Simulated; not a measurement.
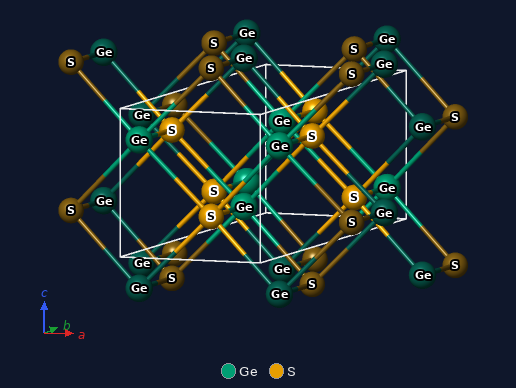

Drawn in the ball-and-stick manner and seen slightly off an axis. One conventional unit cell is framed, with atoms on its boundary repeated. Periodic images bonded to atoms of the box are shown as well, in fainter colours. Cell: a = 3.83 Å, b = 10.62 Å, c = 3.82 Å, α = 90.00°, β = 90.00°, γ = 90.00°.

Source of the structure: a structure listed in the Materials Project. Earlier steps of the study may have refined or changed the cell and positions. A calculation with the program used it as input.

### Summary of the structure:

The material is GeS. The lattice is base-centred orthorhombic and the space group Cmcm (No. 63). The cell comprises 4 formula units: 4 Ge, 4 S. The neighbours of Ge are five S in a distorted square pyramidal arrangement at about 2.4 to 2.7 Å. The coordination shell of S holds five Ge in a distorted square pyramidal arrangement at about 2.4 to 2.7 Å. The bonds build GeS layers parallel to (010).

Level of theory and settings: DFT LDA, scalar-relativistic, plane waves, PAW, a basis cut at 420 eV, k-points about 0.17 Å⁻¹ apart, Gaussian smearing of 0.02 eV, no spin polarisation.

### Classify it as metallic or gapped, with the value.

A semiconductor at this level, with a gap of 0.19 eV, indirect.

### What net charge does each kind of atom have (Bader)?

Ge +0.81 e; S -0.81 e.

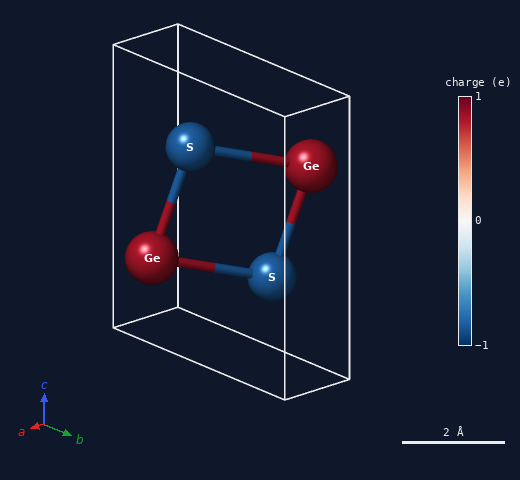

The atoms coloured by those charges. The run's cell of 4 atoms is drawn in a reduced setting, so axes and origin can differ from the first picture.

### Is this an equilibrium geometry for the method given?

No. The largest force is 0.16 eV/Å, on Ge. The pressure is -2.8 GPa, so the cell would contract.

Timing: the LDA single point behind this (4 atoms in its input) took 2.3 min (wall time) on one thread of AMD EPYC (Zen 3), with a peak memory of 0.89 GiB. The command was `dft run input.yaml --threads 1 --pin off --max-ram 2560MiB --backend cpu --events-out ev --progress --plain --runs-dir out`. The host was shared with other jobs. The program was a development build.
